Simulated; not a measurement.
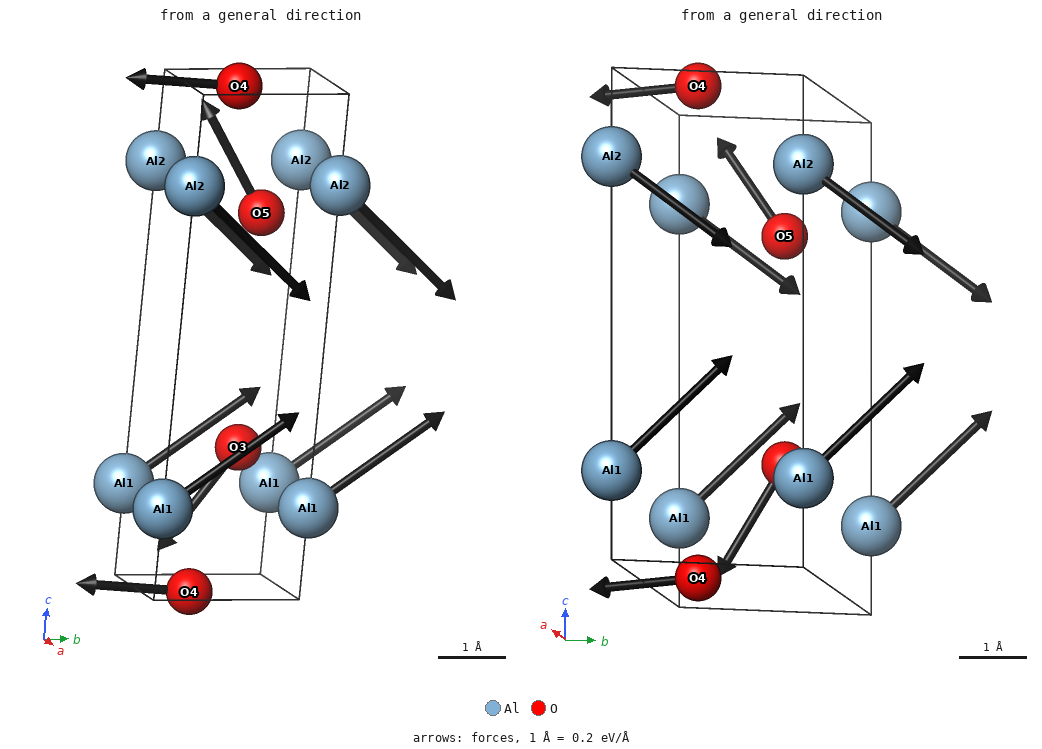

The structure above is drawn in spheres-only style and viewed from two general directions. The wireframe shows the simulation cell. The arrows are the computed forces on the atoms.

System: Al2O3. Computational set-up: unnamed code, DFT r2SCAN, scalar-relativistic, plane waves, PAW, wavefunction cutoff 500 eV, 12×12×4 k-points, Gaussian smearing of 0.05 eV, no spin polarisation.

### Do the forces show a relaxed structure?

No. The atoms still feel forces of up to about 0.42 eV/Å, far above a usual threshold of 0.01 to 0.03 eV/Å.

### Where is the maximum force, and how large is it?

Al1 and Al2, about 0.42 eV/Å.

### How big are the forces on each element on average?

Mean magnitudes: about Al 0.42 eV/Å, O 0.31 eV/Å.

The cell started as a structure listed in the Materials Project. The cell was then strained or its atoms displaced on purpose. It was the input of a calculation with the program.

Time and hardware: the r2SCAN single point behind this (5 atoms in its input) took 47 s (wall time) on one thread of Intel Xeon at 2.5 GHz (Skylake/Cascade Lake), with a peak memory of 0.57 GiB. The host was shared with other jobs. The program was a development build.
